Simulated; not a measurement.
System: LaMg₃, space group Fm-3m (No. 225).

Starting cell:
```
CELL_PARAMETERS angstrom
0.00000 3.74650 3.74650
3.74650 0.00000 3.74650
3.74650 3.74650 0.00000
ATOMIC_POSITIONS crystal
La 0.00000 0.00000 0.00000
Mg 0.50000 0.50000 0.50000
Mg 0.25000 0.25000 0.25000
Mg 0.75000 0.75000 0.75000
```

Computed with an electronic-structure code: periodic Kohn-Sham DFT of a crystal at fixed atoms, scaled to the stated factor times the given cell; pressure positive in compression, energy less spherical unpolarised free atoms. Level: LDA.

method all-electron LAPW; relativity scalar; k mesh 9×9×9; occupations Fermi–Dirac; smearing width 0.03 eV; basis error target 0.5 (meV/atom); nucleus Gaussian.

V(given) is 26.29 Å³/atom.

Predict the energy less free atoms and pressure against V/V(given). The V/V(given) takes the values 0.96, 0.99, 1.02, 1.06.

The energy less free atoms rises from −2.8329 eV/atom at V/V(given) 0.96 to −2.7899 eV/atom at 1.06. The pressure falls from −0.925 GPa at V/V(given) 0.96 to −4.051 GPa at 1.06.

| V/V(given) | energy less free atoms (eV/atom) | pressure (GPa) |
| --- | --- | --- |
| 0.96 | −2.8329 | −0.925 |
| 0.99 | −2.8255 | −2.031 |
| 1.02 | −2.8131 | −2.984 |
| 1.06 | −2.7899 | −4.051 |

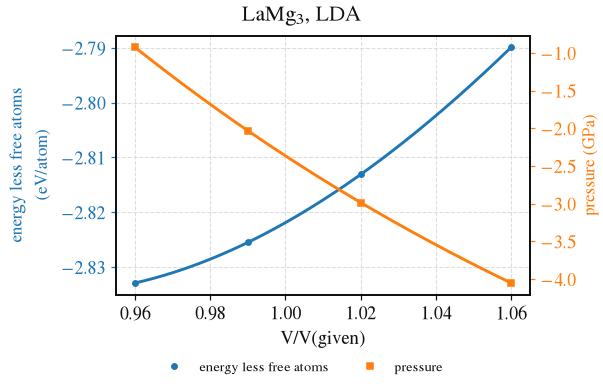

Note: no spin-orbit coupling on heavy atoms; the volumes run don't bracket the minimum of the energy, so any equilibrium value is extrapolated.

Time and hardware: 4 timed runs behind this (inputs of 4 atoms) needed 31 to 33 s of wall time each, on one thread of AMD EPYC 7R43 (Zen 3). Launch command: `dft run input.yaml --threads 1 --pin off --max-ram 4096MiB --backend cpu --events-out ev --progress --plain --runs-dir out`. The hosts were shared, so the times are rough. The program was a development build.
